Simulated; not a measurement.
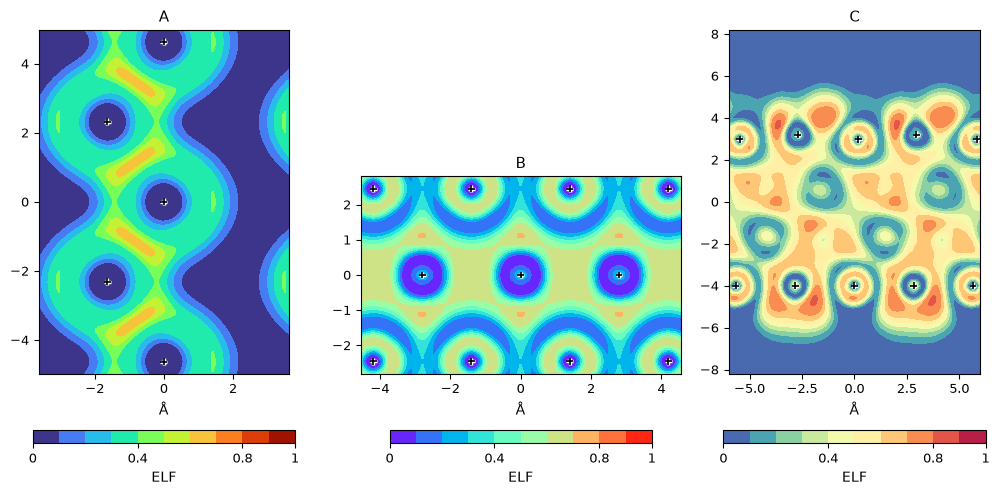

The ELF of 3 systems, each on a plane through atoms (crosses mark nuclei in the plane).

Computed with DFT PBEsol, scalar-relativistic, plane waves, PAW.

System 1: TiAl, the (011̄) plane of the conventional cell. Space group P4/mmm; computed without spin polarisation.

```yaml
crystal:
  lattice:
    - [2.79516, 0.00000, 0.00000]
    - [0.00000, 2.79516, 0.00000]
    - [0.00000, 0.00000, 4.03874]
  atoms:
    - { symbol: Ti, position: [0.00000, 0.00000, 0.00000] }
    - { symbol: Al, position: [0.50000, 0.50000, 0.50000] }
```

System 2: Ti$_{4}$Al$_{4}$C (slab), the (11̄0) plane of the calculation cell, a cut from vacuum to vacuum. Relaxed with some atoms held in place (force components of up to 0.4 eV/Å remain on those); computed without spin polarisation.

System 3: Sn, the (110) plane of the conventional cell. Space group Fd-3m.

Question: Which map belongs to which system?

Answer: Panel A is system 3, Sn: the plane holds Sn. Sn–Sn (2.83 Å): the ELF peaks at about 0.65 between the atoms. Panel B is system 1, TiAl: the plane holds Ti and Al. Ti–Ti (2.80 Å): the ELF is about 0.30 at the midpoint. Panel C is system 2, Ti$_{4}$Al$_{4}$C: the plane holds Ti and Al. Ti–Al (2.79 Å): the ELF is about 0.40 at the midpoint.

Wall-clock times: PBEsol cell relaxation (2 runs, 2 atoms), 13 to 22 s each; PBEsol relaxation (9 atoms), 8.9 min. They ran on one thread of various Intel Xeon processors. The times give a sense of scale, and aren't a controlled comparison. The hosts were shared with other jobs. The program was a development build.
